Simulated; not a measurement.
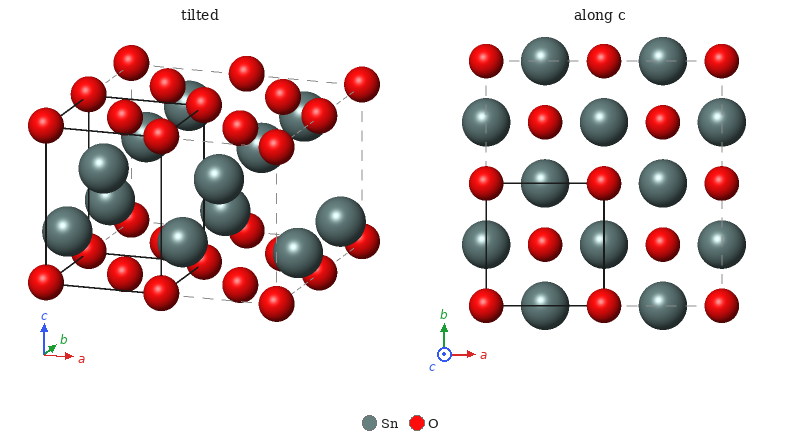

The crystal in a spheres-only representation, seen slightly off an axis and along the c axis. The drawing covers 2×2×1 cells, and the solid lines enclose one conventional unit cell.

SnO, space group Pmmn (No. 59), a = 3.73 Å, b = 3.87 Å, c = 4.95 Å, α = 90.00°, β = 90.00°, γ = 90.00°.

Results below were computed with DFT r2SCAN, scalar-relativistic, plane waves, PAW; the settings were a 500 eV plane-wave basis, a 10×10×8 k-point grid, Gaussian smearing of 0.01 eV, no spin polarisation.

### Metal or not?

A semiconductor at this level, with a gap of 0.36 eV.

### Under what pressure is the structure?

The computed pressure is 0.1 GPa, close to zero.

The structure comes from a structure listed in the Materials Project. Later steps of the study changed the cell or its atoms. It went into a calculation with the program.

Run time: the run behind this (4 atoms in its input, 2 SCF iterations) took 63 s of wall time on one thread of Arm Neoverse V1, with a peak memory of 0.69 GiB. The host was shared, and the program was a development build.
